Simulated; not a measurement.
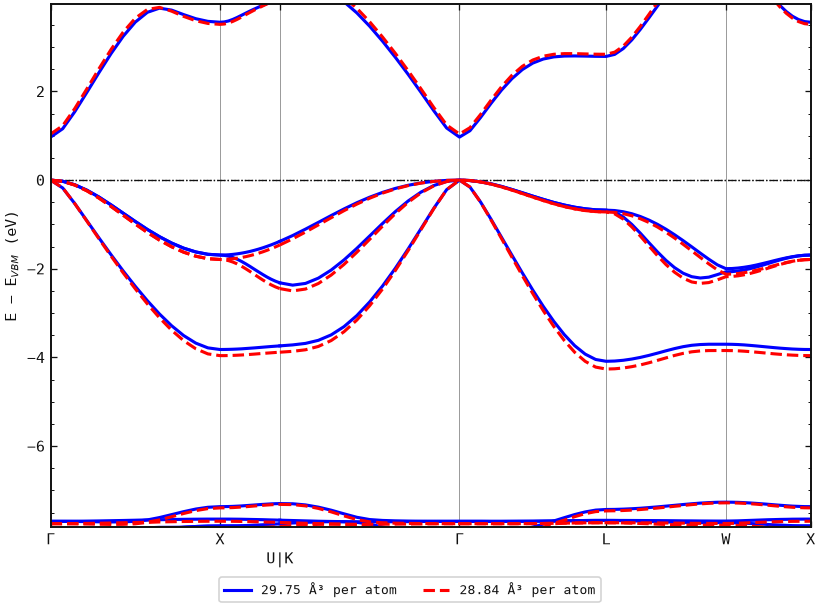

Band structures of CdSe, space group F-43m, 2 atoms in the cell, in two conditions, on a common k axis. Each is counted from its own valence-band top. Level of theory: DFT r2SCAN, scalar-relativistic, plane waves, PAW, no spin polarisation.

What does the change do to the gap?

At 29.75 Å³ per atom the gap along the path is 0.97 eV, direct; at 28.84 Å³ per atom the gap along the path is 1.04 eV, direct. The change is 0.07 eV from the first to the second.

Timing: of two timed runs behind this (r2SCAN single point; inputs of 2 atoms), the shorter took 40 s of wall time and the longer 52 s, on one thread of Arm Neoverse V2. The hosts were shared, and the program was a development build.
